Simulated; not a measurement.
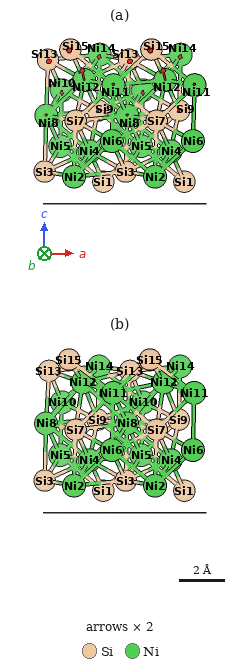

The structure of a slab of composition Si2Ni3 (cut from the P6_3/mmc phase) before (top) and after (bottom) a constrained relaxation, at one scale. The red arrows give the displacements, 2 times their true length.

A ball-and-stick model of the 2 × 1 repeat of the cell, outlined in the plane, without the vacuum (origin shifted), seen along the b axis.

Case: clean slab, lower half held. The slab is the (1 0 1) face of SiNi2. 7 atoms are held fixed.

The calculation used an electronic-structure code, DFT PBEsol, scalar-relativistic, plane waves, PAW. Set-up: plane-wave cutoff 420 eV; k-point mesh 8 × 5 × 1; occupations gaussian; smearing width 0.1 eV; no spin polarisation; dipole correction; atoms relaxed in a fixed cell; force threshold 0.03 eV/Å; at most 70 steps.

Question: What changed between the two?

Answer: Over 5 accepted moves (6 points after the start) the energy falls by 0.383 eV per cell of the calculation. The largest force component left free by the constraints goes from 0.95 to 0.014 eV/Å. 1 step only repeated the SCF at the same geometry. The largest move is that of Ni12, 0.37 Å at 34° to the normal (+c side). By element the largest moves are Ni 0.37 Å, Si 0.21 Å. The cell doesn't change. Near-neighbour distances that change, for instance: Si13–Si15 3.322 → 2.947 Å, Si9–Ni12 2.458 → 2.760 Å, Ni8–Ni12 2.549 → 2.739 Å, Ni12–Si15 2.458 → 2.283 Å. Bond angles that change, for instance: Ni14–Si15–Ni14 98.7° → 102.5°, Ni11–Si15–Ni14 128.0° → 131.1°, Ni10–Si15–Ni14 64.0° → 66.5°. The run took 4.1 min on 4 threads of Intel(R) Xeon(R) Platinum 8488C (Sapphire Rapids), with other jobs on the host, peak memory 2 GiB.

Limits of the set-up: an element that often carries a moment was run without spin polarisation.
